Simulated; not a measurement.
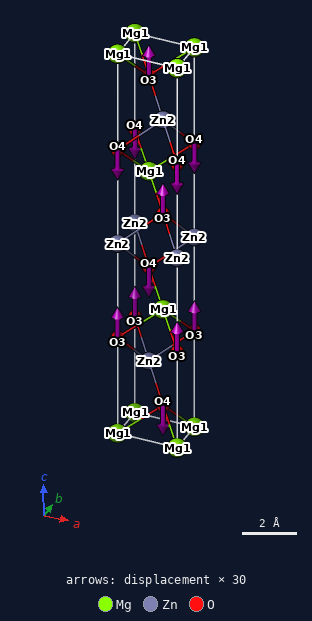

A symmetric starting cell of MgZnO2. The purple arrows show how the atoms are displaced (without the part that the change of the cell carries along), magnified 30 times. Besides, the cell is strained by −4.5 % along c and +1.5 % across it (volume −1.7 %). The picture is a ball-and-stick view of the conventional cell (3 times the calculation's cell), seen slightly off an axis. Lengths and directions refer to the drawn axes.

Computed with DFT PBEsol, scalar-relativistic, plane waves, PAW. Set-up: plane-wave cutoff 420 eV; k-point mesh 12 × 12 × 12; occupations gaussian; smearing width 0.02 eV; no spin polarisation.

How are the atoms displaced, and what does the calculation give?

The O atoms are displaced by 0.04 Å relative to the cell: O3 0.04 Å along +c. No relaxation follows. The starting cell wasn't computed here and needn't be at equilibrium, so pressure and forces aren't due to the change alone. Some distances before and after: Mg–O 2.124 → 2.095 Å, O–Zn 2.174 → 2.185 Å. The space group stays R-3m (No. 166). The pressure is −4.1 GPa (not all of it need come from the change, since the unchanged cell can be under pressure at this level too). The principal stresses (compression positive) are 3.9 GPa along c and −8.0 GPa across it. The largest forces, 0.91 eV/Å, act on O3 and O4; on O4 it points along +c. The forces point straight back along the displacements (cosine −1.00).

Time and hardware: the PBEsol single point behind this (4 atoms in its input) took 6.7 s (wall time) on one thread (processor not recorded). The program was a development build.
